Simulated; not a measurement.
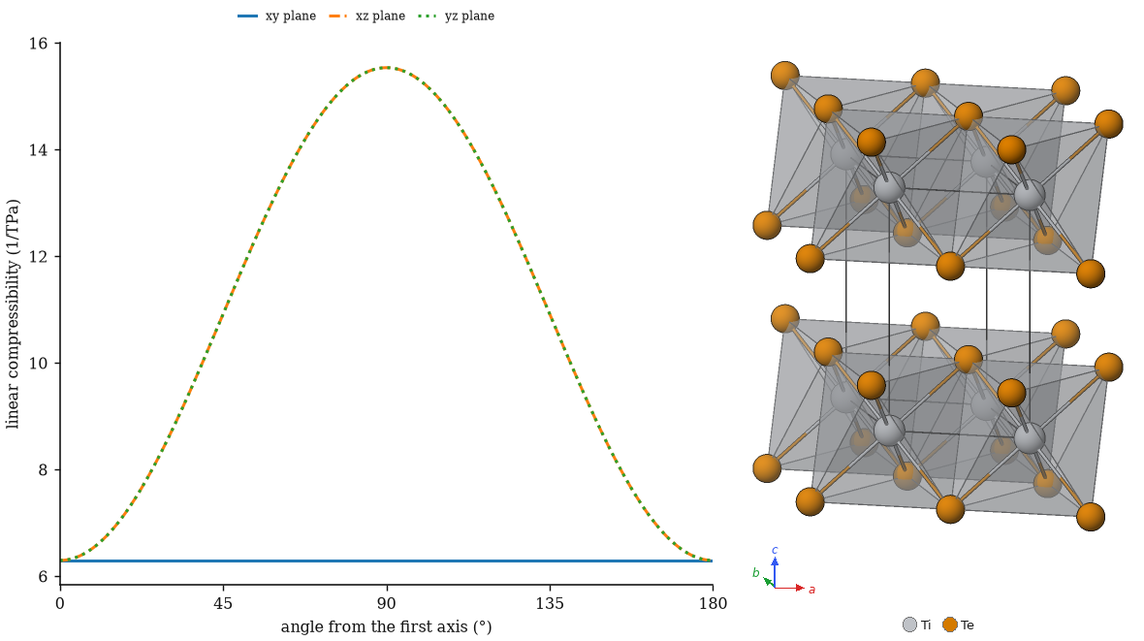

The picture above shows the linear compressibility under hydrostatic pressure as a function of direction in the xy, xz and yz planes for TiTe₂, space group P-3m1 (No. 164). The cell is drawn beside the plot.

Structure:
```yaml
crystal:
  lattice:
    - [3.69684, 0.00000, 0.00000]
    - [-1.84842, 3.20156, 0.00000]
    - [0.00000, 0.00000, 6.44669]
  atoms:
    - { symbol: Ti, position: [0.00000, 0.00000, 0.00000] }
    - { symbol: Te, position: [0.66667, 0.33333, 0.26740] }
    - { symbol: Te, position: [0.33333, 0.66667, 0.73260] }
```

Method: elastic stress-strain coefficients at zero temperature from small strains of the given cell, Voigt order xx yy zz yz xz xy, Cartesian axes of the cell vectors; plane waves with PAW datasets, Γ-centred k mesh. Level: PBEsol, no spin polarisation.

- wave cutoff: 420 eV
- k mesh: 12×12×8
- occupations: Fermi–Dirac
- smearing width: 0.15 eV
- ions: relaxed
- strain amplitude: 0.005

> How much does each axis shrink under pressure?

The linear compressibility is 6.3, 6.3 and 15.5 1/TPa along x, y and z.

Keep in mind: metal sensitive to the k mesh.

Time and hardware: the PBEsol elastic-constant run behind this (3 atoms in its input) needed 12 min (wall time) on one thread of Intel Xeon Platinum 8375C (Ice Lake), with a peak memory of 0.98 GiB. The host was shared with other jobs. The program was a development build.
